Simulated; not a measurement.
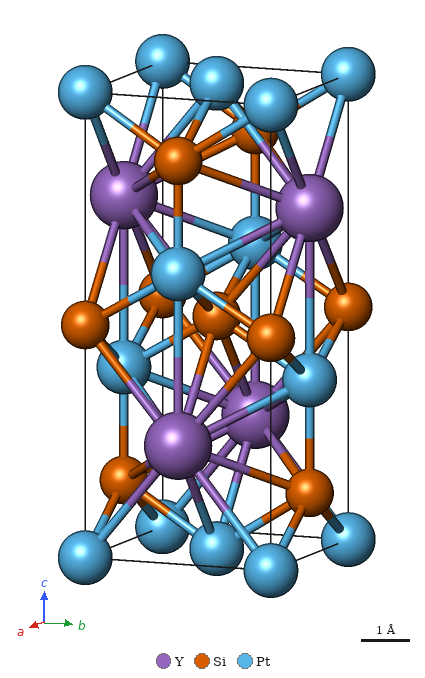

View slightly off an axis, drawn as a ball-and-stick model. Atoms at the boundary of the conventional unit cell (the box) are drawn once for each face, edge or corner they touch. Cell: a = 4.20 Å, b = 4.20 Å, c = 9.86 Å, α = 90.00°, β = 90.00°, γ = 90.00°.

It goes back to a structure listed in the Materials Project. Earlier steps of the study may have refined or changed the cell and positions. It went into a calculation with the program.

> What can be read from this drawing?

Formula: YSi$_{2}$Pt$_{2}$. The structure has P4/nmm (No. 129) symmetry and a primitive tetragonal lattice. Counting shared atoms by their share gives 2 Y, 4 Si, 4 Pt, or 10 atoms.

Method used: DFT PBE, scalar-relativistic, plane waves, PAW. It ran with plane-wave cutoff 420 eV, an 8×8×4 grid in reciprocal space, Gaussian smearing of 0.1 eV, no spin polarisation.

> Is it conducting or gapped at this level?

No gap: in this calculation bands cross the Fermi level.

> Give the Bader charge of each element.

Y +1.72 e; Si +0.75 to +0.91 e; Pt -2.14 to -1.25 e.

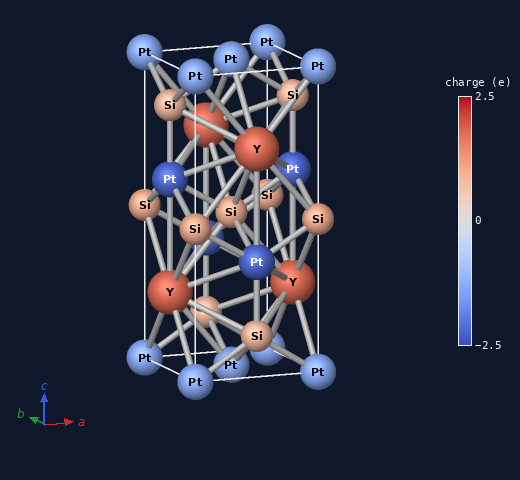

The atoms coloured by those charges. The run's cell of 10 atoms is drawn.

> Are forces and stress small enough to call this relaxed?

Yes. All forces vanish to within 0.01 eV/Å. The pressure is 0.0 GPa, close to zero.

Time and hardware: the PBE single point behind this (10 atoms in its input) took 2.5 min of wall time on 2 threads of Intel Xeon Platinum 8259CL (Skylake/Cascade Lake). Launch command: `dft run input.yaml --threads 2 --pin off --max-ram 5120MiB --backend cpu --events-out ev --progress --plain --runs-dir out`. The host was shared, so the time is rough. The program was a development build.
